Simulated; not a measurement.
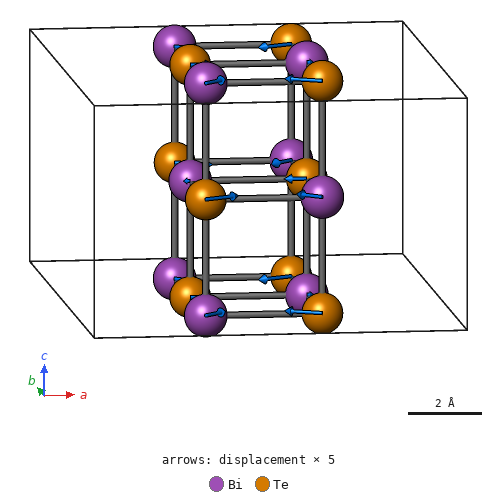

A relaxation of a wire of composition BiTe. The starting structure is drawn; blue arrows show the displacements (the part carried along by the change of the cell is left out), magnified 5 times.

Style: ball-and-stick. Shown: the cell of the calculation, with the vacuum cut short, from a free direction.

Case: wire along [0 0 1], 12 atoms a period.

Level of theory: DFT PBE, scalar-relativistic, plane waves, PAW. (plane-wave cutoff 420 eV; k-point mesh 1 × 1 × 9; occupations gaussian; smearing width 0.05 eV; no spin polarisation; cell relaxed at fixed a, b, alpha, beta, gamma; force threshold 0.02 eV/Å; at most 45 steps)

What happened in the run?

The energy falls by 0.996 eV per cell of the calculation in 4 accepted moves (6 points after the start). The largest force component goes from 0.91 to 0.016 eV/Å. The line search rejected the trial step at point 4 of the run, counted from 0. At 1 point the geometry stayed and the basis and grid were re-selected for the new cell (energy shift of 0.3 meV per cell of the calculation at most each time). The largest moves relative to the centre of the atoms, 0.23 Å, are those of Te atoms. Largest moves by element: Te 0.23 Å, Bi 0.18 Å. Along the periodic axis the drawn cell goes c 6.502 → 6.481 Å (−0.3 %). Some distances before and after: Bi–Te 3.251 → 2.919 Å, Bi–Te 3.251 → 3.123 Å, Bi–Te 3.251 → 3.152 Å, Bi–Te 3.251 → 3.241 Å. Among the angles between lasting bonds that change: Te–Bi–Te 180.0° → 171.1°, Te–Bi–Te 180.0° → 173.9°, Bi–Te–Bi 180.0° → 173.9°. Cost: 83 s on 4 threads of Intel(R) Xeon(R) 6975P-C (Granite Rapids), on a shared host, peak memory 3.3 GiB.

Limits of the set-up: the k-point mesh is coarse for a cell with partly filled bands.
